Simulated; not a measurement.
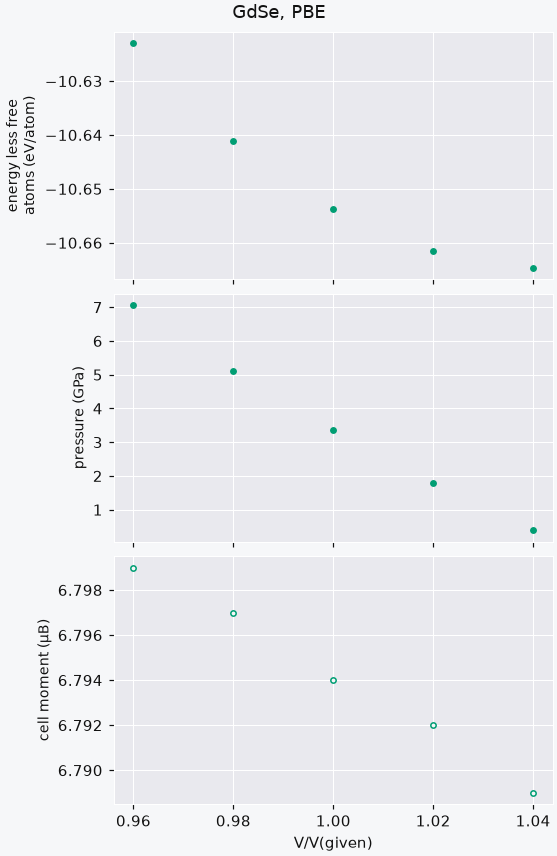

How it was computed, with an electronic-structure code: periodic Kohn-Sham DFT of a crystal at fixed atoms, scaled to the stated factor times the given cell; pressure positive in compression, energy less spherical unpolarised free atoms. Level: PBE, collinear spin. The state reached is ferromagnetic.

- method: all-electron LAPW
- relativity: scalar
- k mesh: 12×12×12
- occupations: Fermi–Dirac
- smearing width: 0.05 eV
- basis error target: 0.25 (meV/atom)
- nucleus: Gaussian

Cell as given: a = 4.081 Å, b = 4.081 Å, c = 4.081 Å, α = 60.00°, β = 60.00°, γ = 60.00°; 2 atoms.

**Figure.** Energy less free atoms, pressure and cell moment against V/V(given) for GdSe, space group Fm-3m (No. 225).

V(given) is 24.02 Å³/atom.

The energy less free atoms falls from −10.6229 eV/atom at V/V(given) 0.96 to −10.6647 eV/atom at 1.04. The pressure falls from 7.061 GPa at V/V(given) 0.96 to 0.386 GPa at 1.04. The cell moment falls from 6.799 μB at V/V(given) 0.96 to 6.789 μB at 1.04.

Note: no spin-orbit coupling on heavy atoms; open f shell, the state may not be the lowest; the volumes run don't bracket the minimum of the energy, so any equilibrium value is extrapolated.

Cost: 5 timed runs behind this (inputs of 2 atoms) took 1.7 to 2.3 min of wall time each (median 1.8 min), on one thread of Arm Neoverse V1. Launch command: `dft run input.yaml --threads 1 --pin off --max-ram 3072MiB --backend cpu --events-out ev --progress --plain --runs-dir out`. The hosts were shared with other jobs. The program was a development build.
